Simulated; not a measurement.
# Single-point calculation of Ti

- system: Ti (C2/m, 4 atoms in the cell)
- method: DFT, PBEsol, plane waves, PAW, no spin polarisation

The structure derives from an entry of the Crystallography Open Database. Some settings of this run were made unusual or wrong on purpose. Figures and captions count atoms from 1; the log counts them from 0 in places.

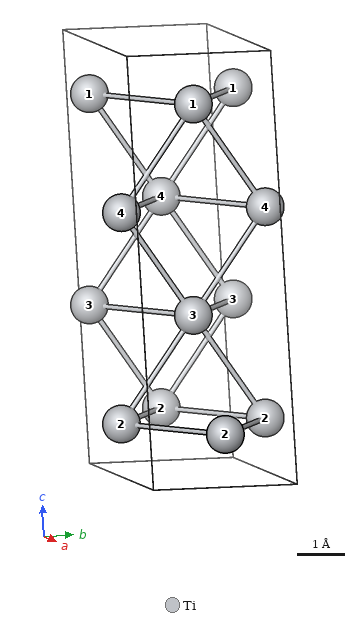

The input geometry (ball-and-stick view of the cell 2 times as large as that of the calculation, set on its symmetry axes, seen slightly off an axis; atoms are numbered from 1 in the order of the input). Near neighbours in the crystal (not all of them lie inside the picture): Ti has 7 Ti at 2.30 to 2.78 Å; Ti has 8 Ti at 2.78 Å.

The input
```yaml
crystal:
  lattice:
    - [-1.6051160627, 1.6051160627, -1.6051160627]
    - [-1.6051160627, -1.6051160627, 1.6051160627]
    - [0.0, 7.7581679775, 5.0827605241]
  atoms:
    - { symbol: Ti, position: [-0.3646125, 0.3646125, 0.875] }
    - { symbol: Ti, position: [0.4479125, 0.5520875, 0.125] }
    - { symbol: Ti, position: [-0.1562625, 0.1562625, 0.375] }
    - { symbol: Ti, position: [0.2395625, 0.7604375, 0.625] }
basis:
  ecutwfc: 420
kpoints:
  mp_grid: { grid: [22, 21, 8] }
hamiltonian:
  xc: pbesol
scf:
  occupations: { method: gaussian, width: 0.15 }
  max_iter: 60
output:
  forces: true
  eigenvalues: true
  stress: true
```

Run as:
```bash
dft run input.yaml --threads 2 --pin off --max-ram 5120MiB --backend cpu --events-out ev --progress --plain --runs-dir out
```

What the program printed
```
Warning: crystal.symmetry: narrowed to the stabiliser of the k-point mesh — unitary ops 4 → 2; excluded 2 operations that carry a point of the 22×21×8 mesh (shift [0, 0, 0]) off the mesh (the run samples exactly the mesh kpoints.mp_grid names, as under crystal.symmetry.detect: false, and its converged state has the mesh's symmetry, not the crystal's; ε∞, the Born charges and the force constants of a linear response (`dielectric:` by the response, `phonons.method: dfpt`) are averaged over those of the crystal's operations that the state keeps within a tolerance, where `mesh_tensors`, `unaveraged_element` or `gamma_mean_max_change_ev_ang2` stands beside them; a row that `dielectric.field_direction` solves alone is averaged likewise, with nothing beside; a Γ-centred mesh of equal divisions is mapped onto itself by every operation and keeps the whole group, as does a half-shifted one under kpoints.further_shifts: images)
Engine: dft, aarch64-unknown-linux-gnu
Pseudopotentials: kind: paw
Pseudopotential: Ti, paw, valence charge 12, recommended cutoff 420 eV (normal), Ti.paw
Functional definition: PBEsol
  exchange = pbesol_x
  correlation = pbesol_c
Crystal: 4 atoms, lattice volume = 66.167 Å³
Basis set: ecut = 420 eV, 1305 PW (Γ), exchange–correlation on 40×40×128 points (8 copies of the dense FFT grid, shifted against one another)
Bands: 29, of which v1, the nominal top of the filled ones, is band 24 counted from 1 (23 counted from 0)
Symmetry: 2 space group operations
k-points: 1850 of 3696
Non-local potential: Ti, projectors of the file, l = 0: 3, l = 1: 2, l = 2: 3, l = 3: 1
PAW form: soft (Blöchl's): semilocal exchange-correlation on the pseudo side does not see the compensation charge
PAW frozen core: Ti, regenerated for the run's functional, and the local potential with it (the file was generated under x = pbe(κ = 0.804, μ = 0.2195149727645171), c = pbe(β = 0.06672455060314922))
PAW one-centre angular grid: Ti, 590 points (default); XC on 64 Gauss nodes
Initial density: superposition of atomic densities (neutral atoms: chi_scale 0, normalization atom), corrected by the library's trained network
Initial wavefunctions: pseudopotential atomic-orbital guess
Functional: x = pbesol(κ = 0.804, μ = 0.12345679012345678), c = pbesol(β = 0.046)
SCF iter   1: F=—  HF=-9894.824776 eV  |F-HF|=—  |Δ(HF+E_count)|=         —  Δρ=1.63e-2  dr2=1.24e0  ethr=1.77e-3  ⟨swp⟩=4.1  Hψ=209114  notcnv=0
preconditioner: auto → Kerker (q_TF=auto, 2.586 Å⁻¹)  [metal: Δε(μ)=0.000 eV  Ē_g=2.416 eV  σ=0.150 eV  W_gap=0.00  n_scr=14 (ndim 8)  ℏωp=18.3 eV  f_vac=0.000  D(μ)=7.65/eV (n_scr^D=96)]
SCF iter   2: F=—  HF=-9894.797024 eV  |F-HF|=—  |Δ(HF+E_count)|=   2.78e-2  Δρ=6.99e-3  dr2=2.12e-1  ethr=1.77e-3  ⟨swp⟩=1.0  Hψ=68450  notcnv=0
SCF iter   3: F=—  HF=-9894.791320 eV  |F-HF|=—  |Δ(HF+E_count)|=   5.70e-3  Δρ=1.18e-3  dr2=7.04e-4  ethr=4.41e-4  ⟨swp⟩=1.0  Hψ=53641  notcnv=0
SCF iter   4: F=—  HF=-9894.791223 eV  |F-HF|=—  |Δ(HF+E_count)|=   9.67e-5  Δρ=2.35e-4  dr2=7.73e-5  ethr=1.47e-6  ⟨swp⟩=2.4  Hψ=73946  notcnv=0
SCF iter   5: F=—  HF=-9894.791163 eV  |F-HF|=—  |Δ(HF+E_count)|=   5.97e-5  Δρ=5.71e-5  dr2=5.01e-6  ethr=1.61e-7  ⟨swp⟩=1.7  Hψ=68315  notcnv=0
SCF iter   6: F=—  HF=-9894.791163 eV  |F-HF|=—  |Δ(HF+E_count)|=   2.19e-7  Δρ=1.46e-5  dr2=1.84e-7  ethr=1.04e-8  ⟨swp⟩=1.5  Hψ=67469  notcnv=0
SCF iter   7: F=-9894.791163 eV  HF=-9894.791163 eV  |F-HF|=2.24e-8  |Δ(HF+E_count)|=   2.55e-8  Δρ=4.48e-6  dr2=2.80e-8  ethr=2.08e-10  ⟨swp⟩=5.1  Hψ=179902  notcnv=0
SCF 1 converged in 7 iterations: F = -9894.791163 eV  dr2 = 2.80e-8
  greatest PAW one-centre occupation: 0.999 electrons in one spin orbital (limit 2), on the Ti atom at site 3 (counted from 0), in its partial waves of l = 0
SCF converged after 7 iterations
Free energy (F): -9894.791163 eV
Harris-Foulkes:  -9894.791163 eV  (|F-HF|=2.24e-8)
Internal energy: -9894.703635 eV  (E = F + TS)
E sigma→0 (E₀):  -9894.747399 eV
Entropy (-TS):   -0.087528 eV (-21.882 meV/atom)
Fermi energy:    13.731497 eV
--- Per-component energies (eV) ---
  E_band       = -589.706784
  E_kinetic    = 1096.491189
  E_local      = -3193.881226  (includes V_loc(G=0)·N_el)
  E_nonlocal   = 40.890272
  E_hartree    = 1320.357616
  E_xc         = -388.077215
  E_vxc        = -487.762060  (∫ρ·V_xc dr)
  E_paw        = -4092.483953  (= ΣΔE_a)
  E_vpaw       = -686.159875  (= ΣTr[D̂ρ^β])
  E_aug_tail   = 0.000484  (compensation charges beyond the density's cutoff)
  E_ewald      = -4678.558340
  E_core_change = 0.557537  (= ΣΔE_core)
  E_smearing   = -0.087528  (= −TS)
  E_closure    = 0.000000  (closes the sum)
  Σ components = -9894.791163   (vs F -9894.791163, Δ=0.00e0)
--- Forces (eV/Å), atoms counted from 1 ---
  atom   1  Ti     0.00000053    -0.70278755    -0.96152452
  atom   2  Ti    -0.00000053     0.70278755     0.96152452
  atom   3  Ti    -0.00001509    -0.23224952    -0.22165632
  atom   4  Ti     0.00001509     0.23224952     0.22165632
  max |Σ_I F_I| component: 0.00e0 eV/Å
--- Stress (GPa, compression-positive) ---
       -4.037730       0.001129      -0.001229
        0.001129       1.502841      -0.520840
       -0.001229      -0.520840       3.198930
  P = ⅓ Tr σ = 0.2213 GPa (2.213 kbar)
--- Band table (eV; the first three rows and the last of 1850) ---
  k-point 0: bands = ["-42.4545", "-42.3704", "-42.3279", "-42.1599", "-19.4572", "-18.8721", "-18.6378", "-18.5535", "-18.5095", "-18.3725", "-18.3553", "-18.3483", "-18.3449", "-18.3086", "-18.2232", "-18.0516", "7.7851", "9.6471", "9.7393", "11.5119", "13.3605", "13.4580", "13.5064", "14.3920", "14.5126", "14.5700", "14.6640", "15.1252", "15.1941"]
  k-point 1: bands = ["-42.4529", "-42.3764", "-42.3230", "-42.1604", "-19.4534", "-18.8952", "-18.6130", "-18.5579", "-18.5018", "-18.3790", "-18.3560", "-18.3483", "-18.3449", "-18.3054", "-18.2231", "-18.0564", "7.8201", "9.3092", "10.0728", "11.4921", "13.3978", "13.4008", "13.5822", "14.3243", "14.5077", "14.5562", "14.6974", "15.0647", "15.0746"]
  k-point 2: bands = ["-42.4484", "-42.3888", "-42.3138", "-42.1617", "-19.4438", "-18.9406", "-18.5655", "-18.5630", "-18.4844", "-18.3950", "-18.3583", "-18.3482", "-18.3450", "-18.2993", "-18.2229", "-18.0686", "7.9238", "8.9464", "10.4156", "11.4364", "13.3450", "13.4936", "13.6925", "14.2083", "14.4165", "14.5965", "14.7052", "14.9623", "14.9653"]
  k-point 1849: bands = ["-42.2884", "-42.2480", "-42.1848", "-42.0343", "-19.2845", "-19.1075", "-19.0653", "-18.9286", "-18.8665", "-18.8217", "-18.7665", "-18.7420", "-18.6831", "-18.5456", "-18.4664", "-18.0350", "11.3093", "11.4673", "11.6105", "11.7334", "11.9469", "12.6832", "13.2764", "13.5456", "14.3113", "14.5683", "14.6769", "15.4791", "16.3157"]
```

What the run reported

```csv
quantity,value
outcome,converged
space group (tolerance 0.01 Å),C2/m (12)
electrons treated,48
free energy,−9894.7912 eV
Fermi energy,13.731 eV
gap on the k-point mesh,none (metallic)
pressure,0.22 GPa
largest force (length of the vector),1.191 eV/Å
hardware,"2 threads of Arm Neoverse V1, 24 GiB of memory available, shared host"
wall time,89 s (CPU time 2.9 min)
peak memory,2.4 GiB
```

Notes

A setting was made wrong on purpose: a mesh that breaks the symmetry (`kpoints.mp_grid.grid`). It hardly changed the energy here: the run converged to that of the sound run within 1 meV per atom. The program warns: the k-point mesh lowers the symmetry that the run can use.
